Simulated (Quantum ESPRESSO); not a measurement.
System: CuAu₃ (space group Pm-3m).

Computed with Quantum ESPRESSO 7.5: plane-wave DFT, no spin polarisation; energies at scaled volumes of the given cell, shape and fractions fixed, counted from the fit's minimum, third-order Birch-Murnaghan fit. All runs: no spin polarisation.

- occupations: Fermi–Dirac
- smearing width: 0.05 eV

Settings that differ: LDA: density cutoff 6100 eV, wave cutoff 762 eV, k mesh 7×7×7, potentials GBRV-1.5-LDA; PBEsol: density cutoff 6100 eV, wave cutoff 762 eV, k mesh 7×7×7, potentials GBRV-1.5-PBEsol; r2SCAN: density cutoff 4790 eV, wave cutoff 1200 eV, k mesh 3×3×3, potentials SG15-PBE-1.2.

Predict the energy against volume, with one curve for each functional. The cases: LDA; PBEsol; r2SCAN.

The fitted equilibrium volumes, smallest first, are LDA 15.231, PBEsol 15.650, r2SCAN 16.447 Å³/atom. The fitted bulk moduli, smallest first, are r2SCAN 149.3, PBEsol 175.7, LDA 195.9 GPa.

LDA:
| volume (Å³/atom) | energy (meV/atom) |
| --- | --- |
| 14.82 | 7.38 |
| 15.13 | 0.43 |
| 15.45 | 1.77 |
| 15.76 | 10.45 |
| 16.08 | 25.39 |
| 16.39 | 45.85 |
| 16.71 | 71.03 |

PBEsol:
| volume (Å³/atom) | energy (meV/atom) |
| --- | --- |
| 14.82 | 27.61 |
| 15.13 | 10.20 |
| 15.45 | 1.51 |
| 15.76 | 0.42 |
| 16.08 | 5.99 |
| 16.39 | 17.37 |
| 16.71 | 33.78 |

r2SCAN:
| volume (Å³/atom) | energy (meV/atom) |
| --- | --- |
| 14.82 | 94.95 |
| 15.13 | 59.01 |
| 15.45 | 32.62 |
| 15.76 | 14.63 |
| 16.08 | 4.10 |
| 16.39 | 0.09 |
| 16.71 | 1.84 |

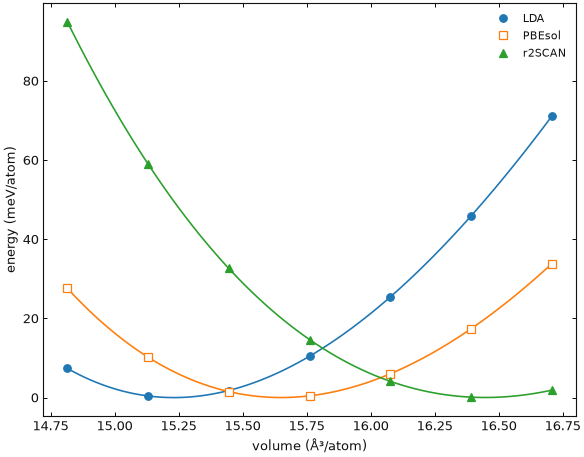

Keep in mind: coarse k mesh (r2SCAN); potentials made for another functional (r2SCAN); spin-orbit coupling left out, heavy elements.

Wall times with 4 atoms in the input: LDA single point (7 runs), 30 to 41 s each; PBEsol single point (7 runs), 34 to 39 s each; r2SCAN single point (7 runs), 2.2 to 2.9 min each; LDA equation of state, 4.1 min; PBEsol equation of state, 4.3 min; r2SCAN equation of state, 16 min. They ran on 2 MPI ranks of Arm Neoverse V2. Launch command: `OMP_NUM_THREADS=1 mpirun -n 2 pw.x -nk 2 -in pw.in > pw.out`. The times give a sense of scale, and aren't a controlled comparison. The hosts were shared, so the times are rough.
